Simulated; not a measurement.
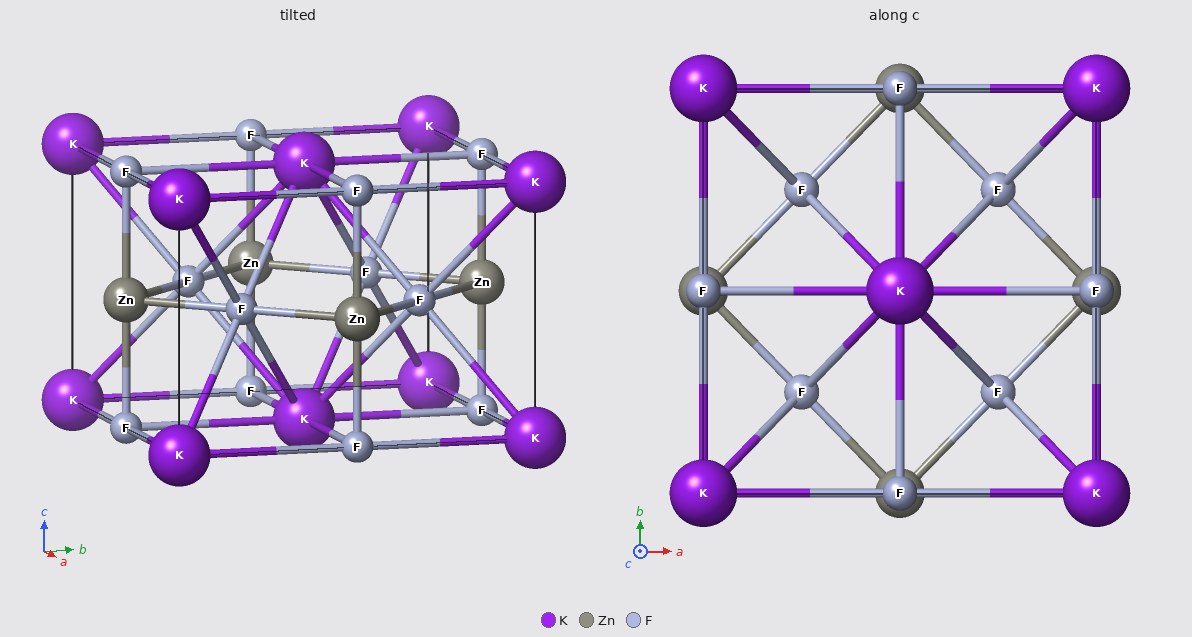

Drawn in the ball-and-stick manner and seen slightly off an axis and along the c axis. The wireframe shows the conventional unit cell.

KZnF$_{3}$, space group Cmmm (No. 65), a = 5.638 Å, b = 5.807 Å, c = 4.046 Å, α = 90.00°, β = 90.00°, γ = 90.00°. Origin of the cell: a structure based on an entry of the Crystallography Open Database. The cell was then strained or its atoms displaced on purpose. It was run through an electronic-structure code as a DFT input.

This one geometry was computed with an electronic-structure code (DFT, plane waves, PAW) at three levels of theory: r2SCAN, PBE and HSE06. It was relaxed with r2SCAN and then strained.

Q: Which level gives the highest pressure at this volume, and what does that say about its equilibrium volume?

A: Highest: PBE (4.8 GPa), which points to the largest equilibrium volume. Lowest, with the smallest volume: r2SCAN (0.0 GPa). Levels within 0.5 GPa of each other can't be told apart.

Q: How does the band gap change with the level of theory?

A: PBE: a gap of 3.87 eV, indirect; r2SCAN: a gap of 4.64 eV, indirect; HSE06: a gap of 6.36 eV, indirect.

Q: Collect the results in a table.

A:
| level | cutoff (eV) | k-mesh of the run's cell | gap (eV) | pressure (GPa) |
| --- | --- | --- | --- | --- |
| r2SCAN | 500 | 6×6×6 | 4.64 | 0.0 |
| PBE | 420 | 6×6×6 | 3.87 | 4.8 |
| HSE06 | 420 | 4×4×4 | 6.36 | 2.0 |

Gaps are taken on the k-mesh, the band path or extra points of each run.

Wall time of the runs with 5 atoms in the input: PBE single point, 1.6 s; r2SCAN single point, 3.3 s; HSE06 single point, 25 s. They ran on 4 threads of Arm Neoverse V2. Launch command: `dft run input.yaml --threads 4 --pin off --max-ram 4608MiB --backend cpu --events-out ev --progress --plain --runs-dir out`. The times give a sense of scale, and aren't a controlled comparison. The hosts were shared with other jobs. The program was a development build.
